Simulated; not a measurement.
Geometry relaxation, with input and output: La2TeI2 (part 2 of 2)

La2TeI2 (5 atoms in the cell); DFT, r2SCAN, PAW with the program's default frozen-core files, scalar-relativistic, no spin polarisation; cutoff 500 eV, 8×8×8 k-mesh, Fermi–Dirac smearing of 0.05 eV. The structure derives from a Materials Project entry. It belongs to a series of runs on one base structure; here: product relaxed, PAW files.

Geometry of the input (Å; fractional positions):
```
2.2835  1.3184  11.1037
-2.2835  1.3184  11.1037
0.0000  -2.6367  11.1037
La 0.1139  0.1139  0.1139
La 0.8861  0.8861  0.8861
Te 0.5000  0.5000  0.5000
I  0.2802  0.2802  0.2802
I  0.7198  0.7198  0.7198
```

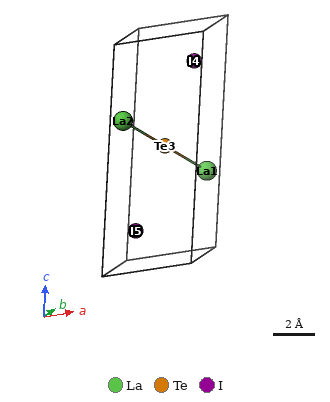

Figure 1. The geometry at step 2 of the log (ball-and-stick view of the reduced cell, seen slightly off an axis; atoms are numbered from 1 in the order of the input).

Output, continued:
```
SCF iter   1: F=—  HF=-34588.948650 eV  |F-HF|=—  |Δ(HF+E_count)|=         —  Δρ=1.16e-4  dr2=8.73e-5  dr2_τ=5.64e-5  ethr=1.12e-7  ⟨swp⟩=4.1  Hψ=17870  notcnv=0
preconditioner: auto → LDOS  [metal: Δε(μ)=0.005 eV  Ē_g=5.724 eV  σ=0.050 eV  W_gap=0.03  n_scr=44 (ndim 8)  ℏωp=12.3 eV  f_vac=0.098  D(μ)=2.98/eV (n_scr^D=16)  β→1.0]
SCF iter   2: F=—  HF=-34588.948786 eV  |F-HF|=—  |Δ(HF+E_count)|=   1.36e-4  Δρ=6.87e-5  dr2=1.34e-5  dr2_τ=6.07e-7  ethr=1.12e-7  ⟨swp⟩=2.8  Hψ=4332  notcnv=0
SCF iter   3: F=—  HF=-34588.948811 eV  |F-HF|=—  |Δ(HF+E_count)|=   2.59e-5  Δρ=2.72e-5  dr2=3.49e-6  dr2_τ=6.67e-8  ethr=1.86e-8  ⟨swp⟩=2.0  Hψ=5247  notcnv=0
SCF iter   4: F=—  HF=-34588.948811 eV  |F-HF|=—  |Δ(HF+E_count)|=   8.67e-7  Δρ=7.21e-6  dr2=3.76e-7  dr2_τ=4.41e-9  ethr=4.84e-9  ⟨swp⟩=2.0  Hψ=5205  notcnv=0
SCF iter   5: F=—  HF=-34588.948811 eV  |F-HF|=—  |Δ(HF+E_count)|=   3.76e-8  Δρ=3.13e-6  dr2=3.95e-8  dr2_τ=6.05e-10  ethr=5.22e-10  ⟨swp⟩=2.0  Hψ=4145  notcnv=0
SCF iter   6: F=-34588.948811 eV  HF=-34588.948811 eV  |F-HF|=8.73e-11  |Δ(HF+E_count)|=   2.02e-9  Δρ=7.51e-7  dr2=2.44e-9  dr2_τ=3.15e-11  ethr=5.13e-11  ⟨swp⟩=10.7  Hψ=12972  notcnv=0
SCF 4 converged in 6 iterations: F = -34588.948811 eV  dr2 = 2.44e-9
relax step   4: F+E_penalty+E_count = -34588.94881052 eV  Δ(F+E_penalty+E_count) = -1.177e-4 eV  max|allowed force component| = 7.963e-3 eV/Å  Δτ_max = 0.0022 Å  P = -0.010 GPa  Ω = 202.038 Å³  energy of the carried Pulay correction = -2.218e-4 eV  (6 SCF iters, dr2 threshold 3.69e-8 eV, accepted)
Crystal: 5 atoms, lattice volume = 202.113 Å³
Basis set: ecut = 500 eV, 5135 PW (Γ), FFT grids on a1−a3, a2−a3, a3, exchange–correlation on 144×144×360 points (64 copies of the dense FFT grid, shifted against one another)
iter 1 solved again at ethr=1.43e-7 eV; its pass at ethr=3.10e-3 eV (dr2=1.03e-4 eV) is discarded
SCF iter   1: F=—  HF=-34588.948679 eV  |F-HF|=—  |Δ(HF+E_count)|=         —  Δρ=1.54e-4  dr2=1.19e-4  dr2_τ=1.02e-4  ethr=1.43e-7  ⟨swp⟩=3.3  Hψ=17628  notcnv=0
preconditioner: auto → LDOS  [metal: Δε(μ)=0.005 eV  Ē_g=5.726 eV  σ=0.050 eV  W_gap=0.02  n_scr=44 (ndim 8)  ℏωp=12.3 eV  f_vac=0.099  D(μ)=2.98/eV (n_scr^D=16)  β→1.0]
SCF iter   2: F=—  HF=-34588.948858 eV  |F-HF|=—  |Δ(HF+E_count)|=   1.80e-4  Δρ=1.91e-4  dr2=2.03e-4  dr2_τ=1.89e-6  ethr=1.43e-7  ⟨swp⟩=3.0  Hψ=5808  notcnv=0
SCF iter   3: F=—  HF=-34588.948807 eV  |F-HF|=—  |Δ(HF+E_count)|=   5.09e-5  Δρ=4.81e-5  dr2=1.17e-5  dr2_τ=3.03e-8  ethr=1.43e-7  ⟨swp⟩=2.0  Hψ=5194  notcnv=0
SCF iter   4: F=—  HF=-34588.948805 eV  |F-HF|=—  |Δ(HF+E_count)|=   1.87e-6  Δρ=8.29e-6  dr2=9.72e-8  dr2_τ=2.78e-9  ethr=1.62e-8  ⟨swp⟩=3.0  Hψ=5877  notcnv=0
SCF iter   5: F=—  HF=-34588.948829 eV  |F-HF|=—  |Δ(HF+E_count)|=   2.39e-5  Δρ=1.58e-6  dr2=8.06e-9  dr2_τ=1.57e-10  ethr=1.35e-10  ⟨swp⟩=2.1  Hψ=5247  notcnv=0
SCF iter   6: F=-34588.948829 eV  HF=-34588.948829 eV  |F-HF|=4.73e-10  |Δ(HF+E_count)|=   5.17e-9  Δρ=6.13e-7  dr2=1.93e-9  dr2_τ=1.53e-11  ethr=5.50e-12  ⟨swp⟩=9.7  Hψ=12981  notcnv=0
SCF 5 converged in 6 iterations: F = -34588.948829 eV  dr2 = 1.93e-9
relax step   5: F+E_penalty+E_count = -34588.94882927 eV  Δ(F+E_penalty+E_count) = -1.875e-5 eV  max|allowed force component| = 1.913e-4 eV/Å  Δτ_max = 0.0022 Å  P = -0.000 GPa  Ω = 202.113 Å³  energy of the carried Pulay correction = -2.330e-4 eV  (6 SCF iters, dr2 threshold 3.96e-9 eV, accepted)
Initial wavefunctions: pseudopotential atomic-orbital guess (no wavefunctions were taken with the density)
iter 1 solved again at ethr=4.60e-7 eV; its pass at ethr=3.10e-3 eV (dr2=3.31e-4 eV) is discarded
SCF iter   1: F=—  HF=-34588.948816 eV  |F-HF|=—  |Δ(HF+E_count)|=         —  Δρ=8.37e-5  dr2=3.07e-7  dr2_τ=9.35e-8  ethr=4.60e-7  ⟨swp⟩=5.2  Hψ=21391  notcnv=0
eigensolver tolerance schedule: the retry pair's looser diagonalisation over-reported the residual by 1078.38 of it (diagonalisation noise at 0.19 of the residual, at the tolerance the schedule requests for it); recorded, not acted on — ethr = c·dr2/N_el stays at c = 1.0e-1
preconditioner: auto → LDOS  [metal: Δε(μ)=0.005 eV  Ē_g=5.724 eV  σ=0.050 eV  W_gap=0.02  n_scr=44 (ndim 8)  ℏωp=12.3 eV  f_vac=0.098  D(μ)=2.99/eV (n_scr^D=16)  β→1.0]
SCF iter   2: F=—  HF=-34588.949070 eV  |F-HF|=—  |Δ(HF+E_count)|=   2.55e-4  Δρ=3.17e-6  dr2=6.30e-8  dr2_τ=7.89e-10  ethr=4.26e-10  ⟨swp⟩=4.2  Hψ=6745  notcnv=0
SCF iter   3: F=—  HF=-34588.949070 eV  |F-HF|=—  |Δ(HF+E_count)|=   1.59e-8  Δρ=2.14e-6  dr2=2.21e-8  dr2_τ=4.30e-10  ethr=8.75e-11  ⟨swp⟩=2.7  Hψ=5311  notcnv=0
SCF iter   4: F=—  HF=-34588.949070 eV  |F-HF|=—  |Δ(HF+E_count)|=   2.03e-9  Δρ=4.91e-7  dr2=4.38e-10  dr2_τ=3.37e-11  ethr=3.07e-11  ⟨swp⟩=2.0  Hψ=5200  notcnv=0
SCF iter   5: F=—  HF=-34588.949070 eV  |F-HF|=—  |Δ(HF+E_count)|=  2.98e-10  Δρ=1.76e-7  dr2=8.33e-11  dr2_τ=1.52e-12  ethr=1.00e-12  ⟨swp⟩=11.5  Hψ=14332  notcnv=0
SCF iter   6: F=-34588.949070 eV  HF=-34588.949070 eV  |F-HF|=2.18e-11  |Δ(HF+E_count)|=  8.73e-11  Δρ=8.13e-8  dr2=1.71e-11  dr2_τ=5.06e-13  ethr=1.00e-12  ⟨swp⟩=5.7  Hψ=9909  notcnv=0
SCF 6 converged in 6 iterations: F = -34588.949070 eV  dr2 = 1.71e-11
relax step   6: F+E_penalty+E_count = -34588.94907028 eV  Δ(F+E_penalty+E_count) = -2.410e-4 eV  max|allowed force component| = 1.526e-4 eV/Å  Δτ_max = 0.0000 Å  P = +0.000 GPa  Ω = 202.113 Å³  stress off target by 5.26e-3 GPa  SCF on the basis re-selected at this cell (its energy is not comparable with the rows above)  (6 SCF iters)
basis re-selected at this cell: Δ(F+E_penalty+E_count) = -2.410e-4 eV, ΔP = +0.000 GPa vs the last step (what re-selecting the basis moved, of the pressure what is left beyond the Pulay correction that the steps carried, after the strain that the cell walked since its last selection, with what the two solves' SCF thresholds leave and, on support functions, any second-order correction that the steps lacked; it is no measure of the basis error at this ecutwfc). This SCF's stress stands 5.26e-3 GPa from its target on what of the cell is left free (relax.cell.stress_tol is 5.00e-2 GPa) and its largest allowed force component is 1.53e-4 eV/Å (relax.f_tol is 5.00e-3 eV/Å): within both
SCF converged after 6 iterations
Free energy (F): -34588.949070 eV
Harris-Foulkes:  -34588.949070 eV  (|F-HF|=2.18e-11)
Internal energy: -34588.924925 eV  (E = F + TS)
E sigma→0 (E₀):  -34588.936998 eV
Entropy (-TS):   -0.024146 eV (-4.829 meV/atom)
Fermi energy:    8.801547 eV
--- Per-component energies (eV) ---
  E_band       = -1217.475525
  E_kinetic    = 940.249253
  E_local      = -6804.971917  (includes V_loc(G=0)·N_el)
  E_nonlocal   = -300.719162
  E_hartree    = 3498.201504
  E_xc         = -621.246211
  E_vxc        = -710.874869  (∫ρ·V_xc dr)
  E_paw        = -25242.120641  (= ΣΔE_a)
  E_vpaw       = -1376.647817  (= ΣTr[D̂ρ^β])
  E_aug_tail   = -0.000098  (compensation charges beyond the density's cutoff)
  E_vtau       = 39.085975  (kinetic-family band-sum trace: ∫τ·v_τ [+ j·A + Jᵃ·Aᵃ] dr)
  E_ewald      = -6058.885640
  E_core_change = 0.567986  (= ΣΔE_core)
  E_smearing   = -0.024146  (= −TS)
  E_closure    = -0.000000  (closes the sum)
  Σ components = -34588.949070   (vs F -34588.949070, Δ=0.00e0)
--- Forces (eV/Å), atoms counted from 1 ---
  atom   1  La     0.00000000     0.00000000     0.00015258
  atom   2  La    -0.00000000    -0.00000000    -0.00015258
  atom   3  Te    -0.00000000     0.00000000    -0.00000000
  atom   4  I     -0.00000000    -0.00000000    -0.00002483
  atom   5  I      0.00000000     0.00000000     0.00002483
  max |Σ_I F_I| component: 2.71e-20 eV/Å
--- Stress (GPa, compression-positive) ---
       -0.002240       0.000000       0.000000
        0.000000      -0.002240       0.000000
        0.000000       0.000000       0.005262
  P = ⅓ Tr σ = 0.0003 GPa (0.003 kbar)
--- Band table (eV; the first three rows and the last of 65) ---
  k-point 0: bands = ["-38.5192", "-38.5192", "-38.5191", "-38.5191", "-38.5138", "-38.5138", "-38.5137", "-38.5137", "-38.5117", "-38.5117", "-29.7885", "-29.7885", "-29.7609", "-29.7534", "-29.7534", "-26.1486", "-26.1303", "-9.7685", "-9.4688", "-9.3804", "-9.3804", "-9.3713", "-9.3713", "-5.7081", "-5.5111", "-3.6325", "3.5301", "3.9501", "4.5044", "4.5044", "4.9628", "4.9628", "5.5934", "5.6138", "5.6138", "8.9654", "9.0287", "9.0287", "9.6336", "10.0250", "10.0250", "10.0250", "10.0461", "10.0461"]
  k-point 1: bands = ["-38.5192", "-38.5192", "-38.5191", "-38.5191", "-38.5138", "-38.5137", "-38.5137", "-38.5137", "-38.5117", "-38.5117", "-29.7890", "-29.7885", "-29.7608", "-29.7534", "-29.7533", "-26.1458", "-26.1281", "-9.7437", "-9.4856", "-9.4255", "-9.3993", "-9.3987", "-9.3689", "-5.6595", "-5.4955", "-3.6239", "3.6260", "3.8457", "4.5193", "4.6867", "4.7959", "4.9712", "5.1902", "5.4893", "5.5106", "8.6900", "9.0576", "9.1851", "9.8734", "9.9414", "10.0090", "10.0186", "10.0485", "10.0574"]
  k-point 2: bands = ["-38.5192", "-38.5191", "-38.5191", "-38.5190", "-38.5138", "-38.5137", "-38.5137", "-38.5137", "-38.5117", "-38.5116", "-29.7899", "-29.7884", "-29.7607", "-29.7534", "-29.7531", "-26.1386", "-26.1231", "-9.7033", "-9.5750", "-9.5092", "-9.4313", "-9.4079", "-9.3766", "-5.5653", "-5.4644", "-3.5843", "3.6634", "3.9455", "4.3628", "4.5273", "4.5921", "4.9595", "4.9786", "5.1675", "5.2901", "8.2040", "9.2992", "9.5398", "9.8331", "9.9991", "10.0308", "10.0436", "10.0482", "10.0695"]
  k-point 64: bands = ["-38.5192", "-38.5192", "-38.5191", "-38.5191", "-38.5138", "-38.5138", "-38.5138", "-38.5138", "-38.5117", "-38.5117", "-29.7885", "-29.7885", "-29.7609", "-29.7534", "-29.7534", "-26.1486", "-26.1303", "-9.7673", "-9.4705", "-9.3804", "-9.3804", "-9.3713", "-9.3713", "-5.6413", "-5.5832", "-3.6248", "3.2538", "4.4771", "4.4771", "4.7154", "5.0030", "5.0404", "5.0404", "5.5542", "5.5542", "9.0009", "9.0228", "9.0228", "9.6386", "10.0388", "10.0388", "10.0612", "10.0612", "10.0664"]
--- Relaxed structure (5 steps of the walk, 5 accepted, 1 SCFs on fresh bases) ---
  F+E_penalty+E_count = -34588.94907028 eV   max|allowed force component| = 1.526e-4 eV/Å   (the final SCF, on the basis selected at the relaxed cell)
  cell:  # Å, volume = 202.1129 Å³
    - [2.2828557982506705, 1.3180074096579286, 11.195574439914195]
    - [-2.2828557982506705, 1.3180074096579286, 11.195574439914195]
    - [1.0329646448870004e-32, -2.6360148192654416, 11.19557443992013]
  atoms:
    - { symbol: La, position: [0.11426446158467525, 0.11426446158467525, 0.11426446158467525] }
    - { symbol: La, position: [0.8857355384153247, 0.8857355384153247, 0.8857355384153245] }
    - { symbol: Te, position: [0.49999999999999983, 0.49999999999999983, 0.49999999999999983] }
    - { symbol: I, position: [0.2793123416739302, 0.2793123416739302, 0.2793123416739302] }
    - { symbol: I, position: [0.7206876583260696, 0.7206876583260696, 0.7206876583260695] }
```

Trajectory as extended XYZ (Å, eV, eV/Å), 6 frames, from step=1 to step=6:
```
5
Lattice="2.2835 1.3184 11.1037 -2.2835 1.3184 11.1037 0.0000 -2.6367 11.1037" Properties=species:S:1:pos:R:3:forces:R:3 step=1 energy=-34588.94832 pressure_GPa=0.03
La    0.0000    0.0000    3.7945    0.0000   0.0000  -0.0128
La    0.0000    0.0000   29.5166    0.0000   0.0000   0.0128
Te    0.0000    0.0000   16.6555    0.0000   0.0000   0.0000
I     0.0000    0.0000    9.3331    0.0000   0.0000  -0.0186
I     0.0000    0.0000   23.9780    0.0000   0.0000   0.0186
5
Lattice="2.2860 1.3198 11.1544 -2.2860 1.3198 11.1544 0.0000 -2.6396 11.1544" Properties=species:S:1:pos:R:3:forces:R:3 step=2 energy=-34588.94856 pressure_GPa=0.05
La    0.0000    0.0000    3.8241    0.0000   0.0000  -0.0010
La    0.0000    0.0000   29.6390    0.0000   0.0000   0.0010
Te    0.0000    0.0000   16.7316    0.0000   0.0000   0.0000
I     0.0000    0.0000    9.3462    0.0000   0.0000   0.0169
I     0.0000    0.0000   24.1169    0.0000   0.0000  -0.0169
5
Lattice="2.2847 1.3191 11.1771 -2.2847 1.3191 11.1771 0.0000 -2.6382 11.1771" Properties=species:S:1:pos:R:3:forces:R:3 step=3 energy=-34588.94869 pressure_GPa=-0.04
La    0.0000    0.0000    3.8273    0.0000   0.0000   0.0243
La    0.0000    0.0000   29.7040    0.0000   0.0000  -0.0243
Te    0.0000    0.0000   16.7656    0.0000   0.0000   0.0000
I     0.0000    0.0000    9.3688    0.0000   0.0000   0.0069
I     0.0000    0.0000   24.1625    0.0000   0.0000  -0.0069
5
Lattice="2.2837 1.3185 11.1830 -2.2837 1.3185 11.1830 0.0000 -2.6370 11.1830" Properties=species:S:1:pos:R:3:forces:R:3 step=4 energy=-34588.94881 pressure_GPa=-0.01
La    0.0000    0.0000    3.8316    0.0000   0.0000   0.0080
La    0.0000    0.0000   29.7175    0.0000   0.0000  -0.0080
Te    0.0000    0.0000   16.7745    0.0000   0.0000   0.0000
I     0.0000    0.0000    9.3729    0.0000   0.0000   0.0026
I     0.0000    0.0000   24.1762    0.0000   0.0000  -0.0026
5
Lattice="2.2829 1.3180 11.1956 -2.2829 1.3180 11.1956 0.0000 -2.6360 11.1956" Properties=species:S:1:pos:R:3:forces:R:3 step=5 energy=-34588.94883 pressure_GPa=-0.00
La    0.0000    0.0000    3.8378    0.0000   0.0000   0.0002
La    0.0000    0.0000   29.7490    0.0000   0.0000  -0.0002
Te    0.0000    0.0000   16.7934    0.0000   0.0000   0.0000
I     0.0000    0.0000    9.3812    0.0000   0.0000   0.0000
I     0.0000    0.0000   24.2055    0.0000   0.0000   0.0000
5
Lattice="2.2829 1.3180 11.1956 -2.2829 1.3180 11.1956 0.0000 -2.6360 11.1956" Properties=species:S:1:pos:R:3:forces:R:3 step=6 energy=-34588.94907 pressure_GPa=0.00
La    0.0000    0.0000    3.8378    0.0000   0.0000   0.0002
La    0.0000    0.0000   29.7490    0.0000   0.0000  -0.0002
Te    0.0000    0.0000   16.7934    0.0000   0.0000   0.0000
I     0.0000    0.0000    9.3812    0.0000   0.0000   0.0000
I     0.0000    0.0000   24.2055    0.0000   0.0000   0.0000
```

Key numbers:

| quantity | value |
| --- | --- |
| outcome | converged |
| space group (tolerance 0.01 Å) | R-3m (166) |
| electrons treated | 72 |
| free energy | −34588.9491 eV |
| Fermi energy | 8.802 eV |
| pressure | 0.00 GPa |
| final volume | 202.11 Å³ |
| largest force (length of the vector) at the end | under 0.001 eV/Å |
| final cell | a = 11.502 Å, b = 11.502 Å, c = 11.502 Å, α = 22.90°, β = 22.90°, γ = 22.90° |
| hardware | 2 threads of Arm Neoverse V2, 24 GiB of memory available, shared host |
| wall time | 3.4 min (CPU time 6.8 min) |
| peak memory | 1.3 GiB |
